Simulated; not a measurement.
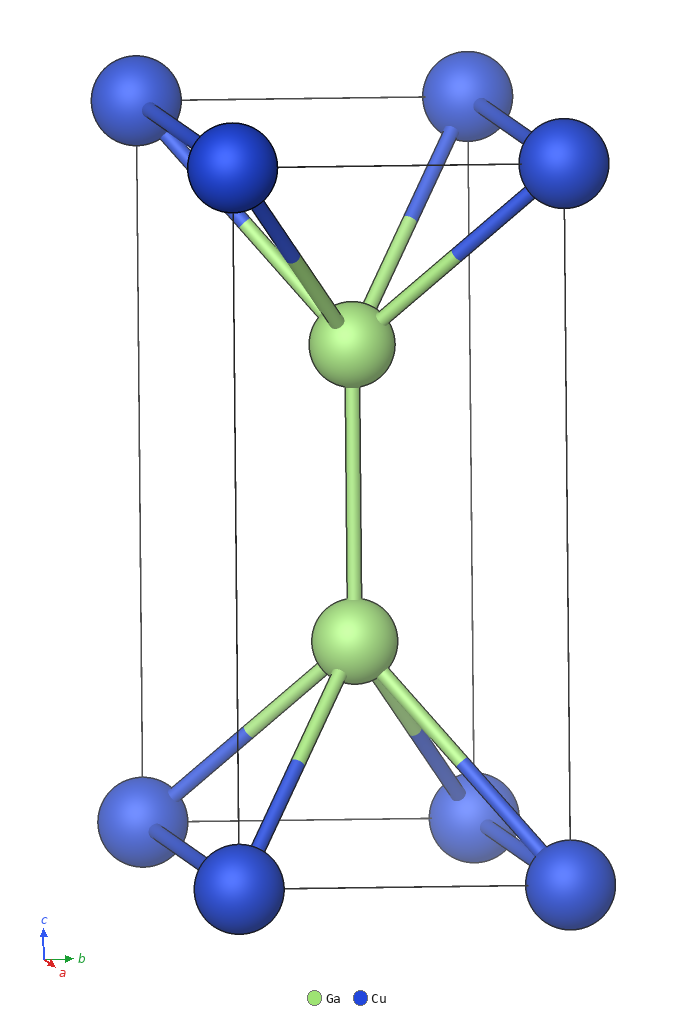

A ball-and-stick rendering, viewed slightly off an axis. The lines enclose the conventional unit cell; boundary atoms appear with their images.

Edges and angles: a = 2.642 Å, b = 2.899 Å, c = 5.973 Å, α = 93.77°, β = 91.73°, γ = 94.06°.

Counted as bonded: Cu–Cu up to 2.87 Å, Cu–Ga up to 2.80 Å, Ga–Ga up to 2.74 Å (cut-off distances).

**Which compound is drawn?**

Ga2Cu. The cell holds 2 Ga, 1 Cu, counting shared atoms by their share.

**What is the Hermann-Mauguin symbol of the space group?**

P-1 (No. 2), with Ga on 2i and Cu on 1a.

Origin of the cell: a structure as deposited in the Crystallography Open Database. The cell was then strained or its atoms displaced on purpose. It went into a calculation with the program.

At this level of theory the cell isn't at rest (force components up to 0.6 eV/Å), so its distances can differ from those at equilibrium, the more so the softer the solid.

Run time: the PBEsol single point behind this (3 atoms in its input) needed 64 s of wall time on one thread (processor not recorded). Launch command: `dft run input.yaml --threads 1 --pin off --max-ram 1331MiB --backend cpu --events-out ev --progress --plain --runs-dir out`. The program was a development build.
